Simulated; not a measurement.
## LiAl₄Ga₄N₈: nudged elastic band (part 2 of 2)

The same run, continued: LiAl₄Ga₄N₈ (defect cell, 17 atoms in the cell); DFT PBE, scalar-relativistic, plane waves, PAW, no spin polarisation; cutoff 420 eV, 2×2×2 k-mesh, Gaussian smearing of 0.02 eV. The structure derives from a Materials Project entry. It belongs to a series of runs on one base structure; here: climbing-image band for the jump of Li by 3.16 A.

Geometry of the input (Å; fractional positions):
```
1.5861  -2.7472  5.1428
1.5861  -2.7472  -5.1428
3.1722  5.4944  0.0000
Al 0.9983  0.0069  0.5034
Al 0.5099  0.5137  0.5220
Al 0.9992  -0.0190  -0.0055
Al 0.5152  0.4970  -0.0055
Ga 0.8992  0.4206  0.3333
Ga 0.4144  0.9359  0.3333
Ga 0.9156  0.4098  0.8237
Ga 0.4222  0.9158  0.8363
N  0.7113  0.6168  0.3373
N  0.2222  0.1277  0.3373
N  0.7337  0.6037  0.8357
N  0.2284  0.1098  0.8365
N  0.8102  0.1869  0.4954
N  0.3103  0.6888  0.4975
N  0.8241  0.1798  -0.0012
N  0.3207  0.6764  -0.0012
Li 0.2182  0.4578  0.1742
```

### The program's output, continued
```
NEB image 1
preconditioner: auto → Resta (q_TF=auto, 2.503 Å⁻¹)  ε∞=4.4  [insulator: Δε(μ)=0.197 eV  Ē_g=15.437 eV  σ=0.020 eV  W_gap=1.00  n_scr=46 (ndim 8)  ℏωp=28.4 eV  f_vac=0.000  D(μ)=0.00/eV (n_scr^D=0)  ε∞_Penn≈4.4]
SCF 57 converged in 6 iterations: F = -20569.390496 eV  dr2 = 4.52e-9
NEB image 2
preconditioner: auto → Resta (q_TF=auto, 2.503 Å⁻¹)  ε∞=4.4  [insulator: Δε(μ)=0.282 eV  Ē_g=15.428 eV  σ=0.020 eV  W_gap=1.00  n_scr=46 (ndim 8)  ℏωp=28.4 eV  f_vac=0.000  D(μ)=0.00/eV (n_scr^D=0)  ε∞_Penn≈4.4]
SCF 58 converged in 6 iterations: F = -20568.927090 eV  dr2 = 3.98e-8
NEB image 3
iter 1 solved again at ethr=9.70e-8 eV; its pass at ethr=3.10e-3 eV (dr2=1.04e-4 eV) is discarded
SCF iter   1: F=—  HF=-20569.059531 eV  |F-HF|=—  |Δ(HF+E_count)|=         —  Δρ=2.71e-4  dr2=1.08e-4  ethr=9.70e-8  ⟨swp⟩=2.0  Hψ=874  notcnv=0
preconditioner: auto → Resta (q_TF=auto, 2.503 Å⁻¹)  ε∞=4.4  [insulator: Δε(μ)=0.271 eV  Ē_g=15.423 eV  σ=0.020 eV  W_gap=1.00  n_scr=46 (ndim 8)  ℏωp=28.4 eV  f_vac=0.000  D(μ)=0.00/eV (n_scr^D=0)  ε∞_Penn≈4.4]
SCF iter   2: F=—  HF=-20569.059517 eV  |F-HF|=—  |Δ(HF+E_count)|=   1.45e-5  Δρ=1.39e-4  dr2=3.12e-5  ethr=9.70e-8  ⟨swp⟩=1.0  Hψ=284  notcnv=0
SCF iter   3: F=—  HF=-20569.059564 eV  |F-HF|=—  |Δ(HF+E_count)|=   4.72e-5  Δρ=1.81e-5  dr2=8.07e-7  ethr=2.92e-8  ⟨swp⟩=2.8  Hψ=468  notcnv=0
SCF iter   4: F=—  HF=-20569.059564 eV  |F-HF|=—  |Δ(HF+E_count)|=   8.99e-8  Δρ=7.35e-6  dr2=8.64e-8  ethr=7.54e-10  ⟨swp⟩=2.0  Hψ=487  notcnv=0
iter 5 did not close the SCF: its close was put off for the readings that it lacked (scf_convergence_deferred on its scf_iter line)
SCF iter   5: F=-20569.059564 eV  HF=-20569.059564 eV  |F-HF|=1.94e-8  |Δ(HF+E_count)|=   6.43e-8  Δρ=3.05e-6  dr2=1.67e-8  ethr=8.08e-11  ⟨swp⟩=2.0  Hψ=492  notcnv=0
SCF iter   6: F=-20569.059564 eV  HF=-20569.059564 eV  |F-HF|=3.13e-10  |Δ(HF+E_count)|=   5.32e-9  Δρ=9.54e-7  dr2=2.28e-9  ethr=1.56e-11  ⟨swp⟩=1.8  Hψ=874  notcnv=0
SCF 59 converged in 6 iterations: F = -20569.059564 eV  dr2 = 2.28e-9
NEB image 1
NSCF: frozen V_eff on 4 k-points
NEB image 3
NSCF: frozen V_eff on 4 k-points
NEB image 2
NSCF: frozen V_eff on 4 k-points
the band table was solved once a step of the walk had ended and its energy, with any forces and stress, was formed, with the checks that follow a solve (1208 applications of the Hamiltonian). They found nothing against the state; the energy, forces and stress were not computed again (output.eigenvalues in the input reference)
NEB iter  19: max|band force component| = 3.859e-2 eV/Å  barrier→ = 0.9870 eV  barrier← = 0.9870 eV  CI = image 2  Δτ_max = 0.0000 Å  (18 SCF iters)
```

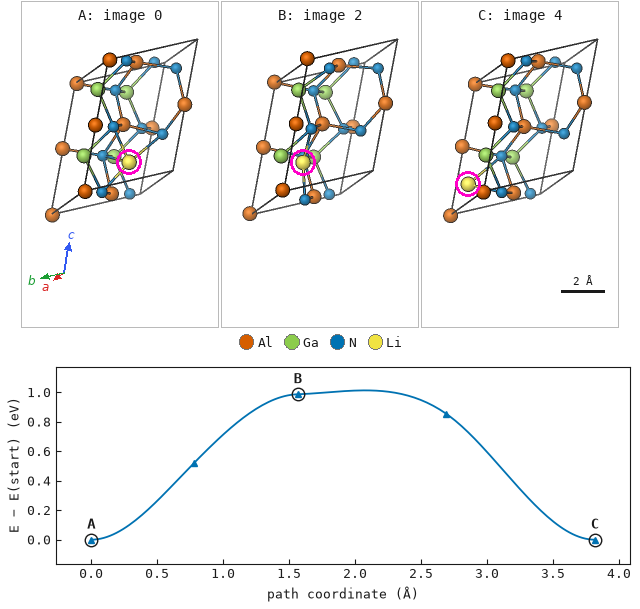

**Figure 1.** Images of the last band (counted from 0; ball-and-stick, reduced simulation cell, seen at an oblique angle), with the moving atom and its periodic copies ringed, above the energy along the path; the line is a cubic interpolation that uses the forces. The highest image is number 2, 0.987 eV above the start and 0.987 eV above the end (the climbing image); start and end have the same energy. The path is 3.82 Å long, and Li17 moves most (3.16 Å). The band converged in 19 iterations.

```
SCF converged after 6 iterations
Free energy (F): -20568.927090 eV
Harris-Foulkes:  -20568.927090 eV  (|F-HF|=4.12e-9)
Internal energy: -20568.927090 eV  (E = F + TS)
E sigma→0 (E₀):  -20568.927090 eV
Fermi energy:    11.561976 eV
--- Per-component energies (eV) ---
  E_band       = -48.670872
  E_kinetic    = 1654.026221
  E_local      = -10151.928896  (includes V_loc(G=0)·N_el)
  E_nonlocal   = 2085.076592
  E_hartree    = 4599.529919
  E_xc         = -936.486929
  E_vxc        = -986.441514  (∫ρ·V_xc dr)
  E_paw        = -10879.015238  (= ΣΔE_a)
  E_vpaw       = -1848.463223  (= ΣTr[D̂ρ^β])
  E_aug_tail   = 0.000451  (compensation charges beyond the density's cutoff)
  E_ewald      = -6940.129211
  E_smearing   = -0.000000  (= −TS)
  E_closure    = -0.000000  (closes the sum)
  Σ components = -20568.927090   (vs F -20568.927090, Δ=0.00e0)
--- Forces (eV/Å), atoms counted from 1 ---
  atom   1  Al     0.00123001    -0.00863886     0.00133203
  atom   2  Al    -0.00086964    -0.01634313     0.00318740
  atom   3  Al     0.00445837    -0.00499846     0.00264063
  atom   4  Al     0.01032616    -0.00461186     0.01060948
  atom   5  Ga     0.01096880    -0.01719174     0.00409567
  atom   6  Ga     0.00730319     0.01980727    -0.00965941
  atom   7  Ga     0.01351116     0.00303627     0.00499220
  atom   8  Ga    -0.00353816     0.00339982    -0.00919714
  atom   9  N      0.00267337     0.00183801    -0.00568872
  atom  10  N     -0.01225771    -0.00164854     0.00312848
  atom  11  N     -0.00788181    -0.00089248    -0.00360038
  atom  12  N      0.00145886     0.00718570    -0.00624409
  atom  13  N     -0.00446524     0.00495752     0.01465959
  atom  14  N     -0.01851904    -0.03160822     0.00929027
  atom  15  N      0.00653879    -0.00571659    -0.00227362
  atom  16  N     -0.02007326     0.00344757     0.00658792
  atom  17  Li     0.00916781     0.04810256    -0.02396117
  max |Σ_I F_I| component: 1.25e-4 eV/Å
--- Band table (eV) ---
  k-point 0: bands = ["-35.3749", "-6.4409", "-6.1677", "-5.9888", "-5.8878", "-5.7586", "-5.6372", "-5.4037", "-5.2312", "-4.5707", "-4.5514", "-4.5228", "-4.4973", "-4.4824", "-4.4499", "-4.4324", "-4.3961", "-4.3695", "-4.2858", "-4.2615", "-4.2511", "-4.2282", "-4.1931", "-4.0943", "-3.9588", "-3.7555", "-3.2257", "-3.0058", "-2.7268", "2.6673", "3.0171", "3.1235", "3.2282", "3.9568", "4.0017", "4.2057", "4.4845", "4.5651", "4.8566", "4.9222", "5.1692", "6.0244", "6.1782", "6.5808", "6.8032", "6.9221", "7.1802", "7.2590", "7.3164", "7.4472", "7.5725", "7.6426", "8.1854", "12.0568", "13.8818", "14.0872", "14.3624", "14.5318", "14.7192", "15.0021", "15.1562", "15.3393", "15.5749", "15.9058", "16.0854", "16.2790", "16.7949", "16.9452", "17.2218", "17.7874", "18.0201"]
  k-point 1: bands = ["-35.3749", "-6.6453", "-6.0164", "-5.9080", "-5.8384", "-5.7834", "-5.5962", "-5.4095", "-5.2687", "-4.5733", "-4.5509", "-4.5233", "-4.4961", "-4.4834", "-4.4525", "-4.4399", "-4.3983", "-4.3604", "-4.2787", "-4.2621", "-4.2534", "-4.2352", "-4.1563", "-4.0651", "-3.7940", "-3.6812", "-3.3482", "-3.3122", "-2.7232", "2.3471", "3.0378", "3.1781", "3.4001", "3.6654", "3.7556", "3.9965", "4.6096", "5.1261", "5.2637", "5.7694", "5.9675", "6.1154", "6.2199", "6.2975", "6.4460", "6.6387", "6.7843", "6.8863", "7.0777", "7.2754", "7.4237", "7.8111", "8.3901", "11.4202", "13.0851", "13.5610", "13.8097", "14.1468", "14.5868", "15.3783", "15.8568", "15.8969", "16.0942", "16.3875", "16.5496", "16.7384", "17.1171", "17.2809", "17.5457", "17.6826", "18.1590"]
  k-point 2: bands = ["-35.3749", "-6.7426", "-6.0937", "-5.9520", "-5.8453", "-5.7369", "-5.5106", "-5.3613", "-5.2823", "-4.5920", "-4.5434", "-4.5338", "-4.5233", "-4.4932", "-4.4565", "-4.4204", "-4.3970", "-4.3495", "-4.2981", "-4.2857", "-4.2182", "-4.2028", "-4.0835", "-3.9567", "-3.8067", "-3.7323", "-3.2180", "-3.0831", "-2.8815", "2.4334", "2.4793", "2.7585", "3.1009", "3.1808", "3.3790", "3.8757", "4.8776", "5.2577", "5.4471", "5.6709", "5.9081", "6.2407", "6.3944", "6.7322", "6.7638", "7.0074", "7.1097", "7.1658", "7.3734", "7.4794", "7.6242", "8.1618", "8.3624", "11.4082", "12.7811", "13.2224", "13.6463", "14.1867", "14.3490", "14.5033", "14.6519", "15.1917", "15.7992", "15.9985", "16.6624", "17.0555", "17.1120", "17.4388", "17.7381", "17.9071", "18.3189"]
  k-point 3: bands = ["-35.3749", "-6.7582", "-6.0357", "-5.9331", "-5.8414", "-5.7909", "-5.4919", "-5.3678", "-5.3025", "-4.5920", "-4.5421", "-4.5344", "-4.5216", "-4.4947", "-4.4576", "-4.4263", "-4.3965", "-4.3496", "-4.3049", "-4.2925", "-4.2190", "-4.2028", "-4.0969", "-3.9565", "-3.8129", "-3.7530", "-3.1875", "-3.0640", "-2.8595", "2.3307", "2.5078", "2.6745", "2.9957", "3.3200", "3.3832", "4.0879", "4.9551", "5.2425", "5.3068", "5.8426", "6.0302", "6.2947", "6.3986", "6.5701", "6.5993", "6.8473", "7.0357", "7.2881", "7.3526", "7.4705", "7.6414", "8.0699", "8.3217", "11.7037", "13.0365", "13.1955", "13.3462", "13.9435", "14.4658", "14.6361", "14.6779", "15.3571", "15.9453", "16.2531", "16.2776", "16.6298", "17.0590", "17.3319", "17.8458", "18.1675", "18.4486"]
this run last wrote the band of iteration 19 to [file]
--- NEB band (5 images, 19 band iterations, 419 SCF iterations) ---
  forward barrier  = 0.986983 eV
  backward barrier = 0.986983 eV
  lagrangian_above_aufbau_ev (what the smearing adds, to first order; not taken off the barriers): saddle image -0.000000 eV, end points -0.000000 and -0.000000 eV
  climbing image's point = of an order that was not read
  energies are F+E_penalty+E_count in eV, relative to image 0
  image     s (Å)  Δ vs image 0  max|band force component| (eV/Å)
      0    0.0000      0.000000                                 —
      1    0.7826      0.523577                          2.019e-2
  *   2    1.5651      0.986983                          3.859e-2
      3    2.6908      0.854510                          1.249e-2
      4    3.8165      0.000000                                 —
  climbing-image geometry (image 2):
  cell:  # Å, volume = 179.2731 Å³
    - [1.5861104019, -2.7472238026, 5.1427755772]
    - [1.5861104019, -2.7472238026, -5.1427755772]
    - [3.1722208039, 5.4944476051, 0.0]
  atoms:
    - { symbol: Al, position: [0.9876219137502302, 0.003935841656195926, 0.510740011069799] }
    - { symbol: Al, position: [0.5103440402913837, 0.5242067976521807, 0.5288076226321716] }
    - { symbol: Al, position: [1.0118384613500164, 0.008907058683025881, 0.011618644658241084] }
    - { symbol: Al, position: [0.5157608404896342, 0.461204637939145, -0.03377745703852697] }
    - { symbol: Ga, position: [0.9216796229063284, 0.4168235511953691, 0.3330942346225243] }
    - { symbol: Ga, position: [0.3852733492160441, 0.9779356077798977, 0.333362739725702] }
    - { symbol: Ga, position: [0.9345019777414836, 0.4170702242881406, 0.8281432871988981] }
    - { symbol: Ga, position: [0.4179532529323112, 0.9060713908384935, 0.8286924501281957] }
    - { symbol: N, position: [0.7188944347866303, 0.6043572600696424, 0.32998338299128854] }
    - { symbol: N, position: [0.2059513237293511, 0.16153621013598507, 0.36476302531476806] }
    - { symbol: N, position: [0.7562340437009258, 0.6184453046911764, 0.8384929798862011] }
    - { symbol: N, position: [0.2216303674355899, 0.09010240077394265, 0.830971906212818] }
    - { symbol: N, position: [0.7866374569713799, 0.17282121342590423, 0.4852325704780643] }
    - { symbol: N, position: [0.31893033621830813, 0.7062250834795553, 0.4847196138992063] }
    - { symbol: N, position: [0.8161544793273438, 0.18689277166413676, -0.005646689001444022] }
    - { symbol: N, position: [0.31995874538732655, 0.6250551997854223, -0.06703139119136475] }
    - { symbol: Li, position: [0.4592687621657143, 0.6825021901917877, 0.2505592209134586] }
```

### The last band as extended XYZ (Å, eV, eV/Å)
```
17
Lattice="1.5861 -2.7472 5.1428 1.5861 -2.7472 -5.1428 3.1722 5.4944 0.0000" Properties=species:S:1:pos:R:3:forces:R:3 image=0 energy=-20569.91407
Al    3.1912    0.0048    5.0985   -0.0010  -0.0005  -0.0029
Al    3.2795    0.0557   -0.0195   -0.0007  -0.0005  -0.0004
Al    1.5374   -2.7231    5.2367    0.0012   0.0002   0.0002
Al    1.5880   -2.8108    0.0939    0.0009   0.0009   0.0003
Ga    3.1508   -1.7943    2.4610   -0.0005   0.0011   0.0014
Ga    3.1990   -1.8779   -2.6818    0.0008  -0.0009   0.0015
Ga    4.7149    0.8845    2.6013   -0.0017  -0.0010   0.0021
Ga    4.7753    0.9194   -2.5386    0.0019   0.0011  -0.0010
N     3.1765   -1.7951    0.4859    0.0015   0.0005  -0.0008
N     1.6251    0.8920    0.4859    0.0012   0.0010  -0.0007
N     4.7724    0.9177    0.6682   -0.0010  -0.0005   0.0019
N     3.1901    3.6671    0.6099   -0.0014  -0.0008   0.0004
N     3.1531   -0.0172    3.2051    0.0026   0.0014  -0.0006
N     3.1628   -0.0116   -1.9468   -0.0019  -0.0011  -0.0035
N     1.5885   -2.7645    3.3136    0.0005  -0.0032   0.0006
N     1.5777   -2.7458   -1.8292   -0.0026   0.0021   0.0005
Li    1.6249   -0.8996   -1.2324    0.0002   0.0001   0.0011
17
Lattice="1.5861 -2.7472 5.1428 1.5861 -2.7472 -5.1428 3.1722 5.4944 0.0000" Properties=species:S:1:pos:R:3:forces:R:3 image=1 energy=-20569.39050
Al    3.1733    0.0758    5.0529    0.0072  -0.0583  -0.0089
Al    3.3316    0.0915   -0.0538    0.0509  -0.0189   0.0274
Al    1.6564   -2.7131    5.1961    0.0275  -0.0180   0.0467
Al    1.4975   -2.8683    0.2314    0.1196  -0.0397  -0.0677
Ga    3.1881   -1.8164    2.5419    0.0382  -0.0102  -0.0655
Ga    3.1900   -1.9269   -2.8973   -0.0081  -0.0689   0.1936
Ga    4.7485    0.8328    2.6410    0.0062  -0.0528  -0.0312
Ga    4.7562    0.9139   -2.5316    0.0678  -0.0419  -0.0315
N     3.1355   -1.7919    0.5325    0.0102  -0.0115  -0.0728
N     1.7334    0.9888    0.3144    0.0141  -0.0564   0.1108
N     4.8491    0.8512    0.7039    0.0321  -0.0227  -0.0074
N     3.1585    3.7077    0.6475    0.0583  -0.0507  -0.0373
N     3.0970    0.0165    3.1593    0.0712  -0.0726   0.0084
N     3.1850   -0.1002   -1.9872    0.0516   0.0181   0.0095
N     1.6158   -2.7923    3.2588    0.0865  -0.0506   0.0275
N     1.3485   -2.9343   -1.6248    0.0971  -0.0172  -0.0597
Li    2.0167   -1.2810   -1.1733   -0.7302   0.5724  -0.0419
17
Lattice="1.5861 -2.7472 5.1428 1.5861 -2.7472 -5.1428 3.1722 5.4944 0.0000" Properties=species:S:1:pos:R:3:forces:R:3 image=2 energy=-20568.92709
Al    3.1929    0.0822    5.0589    0.0012  -0.0086   0.0013
Al    3.3184    0.0634   -0.0713   -0.0009  -0.0163   0.0032
Al    1.6559   -2.7404    5.1579    0.0045  -0.0050   0.0026
Al    1.4424   -2.8695    0.2806    0.0103  -0.0046   0.0106
Ga    3.1797   -1.8470    2.5964    0.0110  -0.0172   0.0041
Ga    3.2197   -1.9134   -3.0479    0.0073   0.0198  -0.0097
Ga    4.7708    0.8371    2.6610    0.0135   0.0030   0.0050
Ga    4.7288    0.9158   -2.5103   -0.0035   0.0034  -0.0092
N     3.1456   -1.8222    0.5890    0.0027   0.0018  -0.0057
N     1.7400    0.9946    0.2284   -0.0123  -0.0016   0.0031
N     4.8403    0.8305    0.7086   -0.0079  -0.0009  -0.0036
N     3.1305    3.7093    0.6764    0.0015   0.0072  -0.0062
N     3.0611    0.0302    3.1567   -0.0045   0.0050   0.0147
N     3.1636   -0.1531   -1.9918   -0.0185  -0.0316   0.0093
N     1.5730   -2.7866    3.2362    0.0065  -0.0057  -0.0023
N     1.2863   -2.9645   -1.5690   -0.0201   0.0034   0.0066
Li    2.6058   -1.7600   -1.1480    0.0092   0.0481  -0.0240
17
Lattice="1.5861 -2.7472 5.1428 1.5861 -2.7472 -5.1428 3.1722 5.4944 0.0000" Properties=species:S:1:pos:R:3:forces:R:3 image=3 energy=-20569.05956
Al    3.3300    0.0769    5.0818    0.0673   0.0241   0.0162
Al    3.2589   -0.0491   -0.0984   -0.0489  -0.0457  -0.0164
Al    1.6563   -2.7093    5.1722   -0.0143   0.0436   0.0099
Al    1.4195   -2.8063    0.2702   -0.0159   0.0697  -0.0055
Ga    3.1910   -1.8370    2.5605   -0.0058   0.0314  -0.0203
Ga    3.1380   -1.7663   -2.9695   -0.0615   0.1203   0.0533
Ga    4.7663    0.8796    2.6205   -0.0155   0.0481  -0.0250
Ga    4.7087    0.9419   -2.4915   -0.0317   0.0437   0.0104
N     3.1827   -1.8889    0.5466    0.0079  -0.0212  -0.0287
N     1.7442    0.9917    0.2799   -0.0152   0.0180   0.0309
N     4.7995    0.8486    0.6630   -0.0422   0.0333  -0.0285
N     3.1572    3.7643    0.7076    0.0014   0.0551   0.0161
N     3.0796    0.0436    3.1539    0.0015   0.0337  -0.0008
N     3.1612   -0.0990   -1.9935   -0.0137   0.0576  -0.0046
N     1.5723   -2.7417    3.2415   -0.0142   0.0543   0.0021
N     1.2541   -2.9167   -1.5783   -0.0390   0.0511  -0.0018
Li    3.0090   -2.7731   -1.1547    0.2398  -0.6169  -0.0074
17
Lattice="1.5861 -2.7472 5.1428 1.5861 -2.7472 -5.1428 3.1722 5.4944 0.0000" Properties=species:S:1:pos:R:3:forces:R:3 image=4 energy=-20569.91407
Al    3.2741    0.0650    5.1232   -0.0008  -0.0004  -0.0004
Al    3.1858    0.0141   -0.0442   -0.0009  -0.0006  -0.0029
Al    1.5827   -2.8015    5.2367    0.0008   0.0009   0.0002
Al    1.5320   -2.7138    0.0939    0.0012   0.0003   0.0003
Ga    3.1937   -1.8686    2.4610    0.0008  -0.0010   0.0014
Ga    3.1454   -1.7851   -2.6818   -0.0004   0.0011   0.0015
Ga    4.7700    0.9286    2.6042    0.0019   0.0011  -0.0010
Ga    4.7096    0.8938   -2.5415   -0.0017  -0.0010   0.0021
N     3.2059   -1.8460    0.4859    0.0012   0.0010  -0.0008
N     1.5850    0.9614    0.4859    0.0015   0.0005  -0.0007
N     4.7708    0.9291    0.6099   -0.0014  -0.0008   0.0004
N     3.1809    3.6742    0.6682   -0.0009  -0.0006   0.0019
N     3.1574   -0.0024    3.1960   -0.0018  -0.0011  -0.0035
N     3.1478   -0.0079   -1.9377    0.0025   0.0015  -0.0006
N     1.5724   -2.7365    3.3136   -0.0026   0.0021   0.0006
N     1.5832   -2.7552   -1.8292    0.0006  -0.0033   0.0005
Li    3.2056   -3.6375   -1.2324    0.0002   0.0001   0.0011
```

A run of the PBE path search behind this (17 atoms in its input) took 96 s (wall time) on 4 threads of Intel Xeon Platinum 8259CL (Skylake/Cascade Lake), with a peak memory of 0.86 GiB. The command was `dft run input.yaml --threads 4 --pin off --max-ram 8192MiB --backend cpu --events-out ev --progress --plain --runs-dir out`. The host was shared, so the time is rough. The program was a development build.
